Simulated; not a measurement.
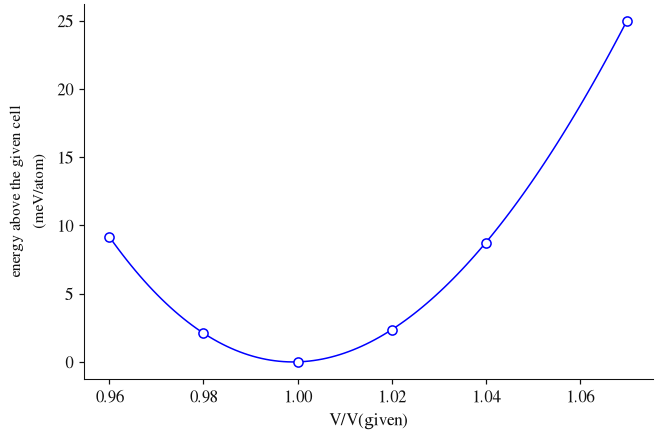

The figure shows the energy above the given cell against V/V(given) for La₂Sb, space group I4/mmm (No. 139).

Starting cell:
```xyz
6
Lattice="-2.3282 2.3282 9.1524 2.3282 -2.3282 9.1524 2.3282 2.3282 -9.1524" Properties=species:S:1:pos:R:3 pbc="T T T"
La    0.0000    2.3282    0.0000
La    2.3282    0.0000    0.0000
La    0.0000    0.0000    5.8766
La    0.0000    0.0000   12.4282
Sb    0.0000    0.0000    2.5313
Sb    0.0000    0.0000   15.7734
```

Calculation: plane-wave density functional theory, PAW datasets, Gaussian smearing 0.05 eV: equation of state, the given cell scaled in volume with shape and atoms relaxed at each volume (as far as symmetry leaves them free); third-order Birch-Murnaghan fit. Level: r2SCAN, no spin polarisation.

PAW set soft_2; wave cutoff 500 eV; k mesh 8×8×8.

V(given) is 33.07 Å³/atom.

This calculation gives: equilibrium volume 33.04 Å³/atom and bulk modulus 54.2 GPa.

Now the level changes from r2SCAN to PBE, each curve being scaled from that level's own relaxed cell. The second calculation uses wave cutoff 420.0 eV. What happens?

The equilibrium volume hardly changes (33.04 and 32.98 Å³/atom) and the bulk modulus falls from 54.2 to 51.2 GPa (−5.5 %).

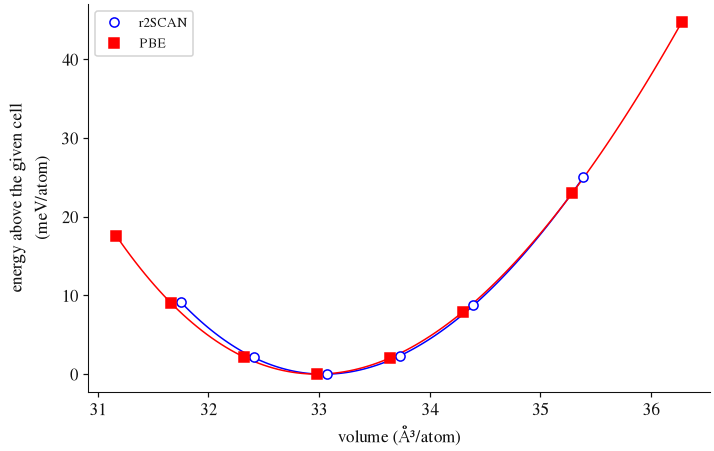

The two results together.

V0 and the bulk modulus come from third-order Birch–Murnaghan fits.

Wall time of the runs with 6 atoms in the input, where recorded: r2SCAN fixed-volume relaxation (5 runs), 55 to 94 s each; PBE fixed-volume relaxation (7 runs), 57 s to 1.7 min each; r2SCAN single point, 2.1 min; PBE single point, 2.2 min. They ran on 4 threads of AMD EPYC (Zen 3) or Arm Neoverse V1. The times give a sense of scale, and aren't a controlled comparison. The hosts were shared, and the program was a development build.
